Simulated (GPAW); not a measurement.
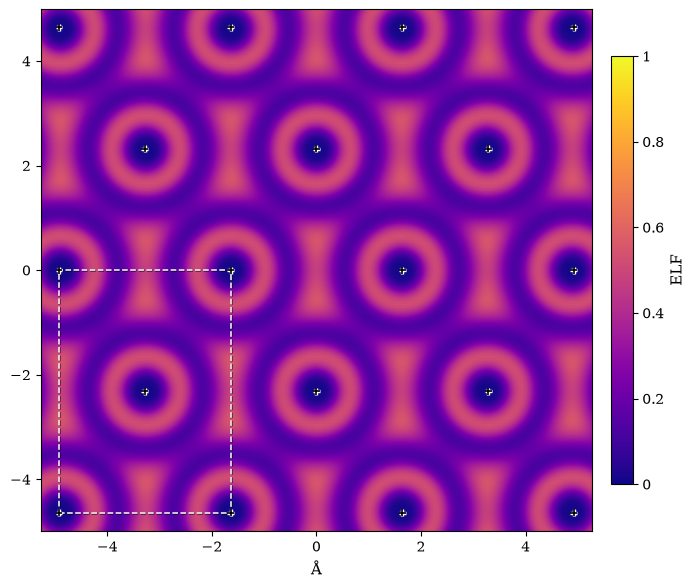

The ELF on a plane through atoms (crosses mark nuclei in the plane).

These are results of Kohn-Sham DFT of a periodic cell, PBEsol, PAW data sets made by gpaw-setup for the functional in GPAW 26.7.0, not measurements.

Candidates:
A. Ti, a = 3.28 Å, b = 3.28 Å, c = 3.28 Å, α = 90.00°, β = 90.00°, γ = 90.00°. Space group Im-3m; computed pressure about −7 GPa in this cell.
B. Si2Mo, a = 3.20 Å, b = 3.20 Å, c = 7.86 Å, α = 90.00°, β = 90.00°, γ = 90.00°. Space group I4/mmm; not relaxed (largest force 0.3 eV/Å); computed pressure about −2 GPa in this cell.
C. TiSi2, a = 3.53 Å, b = 13.52 Å, c = 3.57 Å, α = 90.00°, β = 90.00°, γ = 90.00°. Space group Cmcm; a cell that goes back to a database of computed crystals (as listed there, or changed since), not necessarily the ambient phase.

> Which system is this?

Candidate A: Ti on the (101̄) plane of the conventional cell, which holds Ti. Ti–Ti (2.84 Å): the ELF is about 0.20 at the midpoint: no shared electron pair shows on this line.

Timing: 3 timed runs behind this (PBEsol single point) needed 20 s to 9.1 min of wall time each, on one thread of various Arm Neoverse and Intel Xeon processors. The hosts were shared with other jobs, which can slow a run.
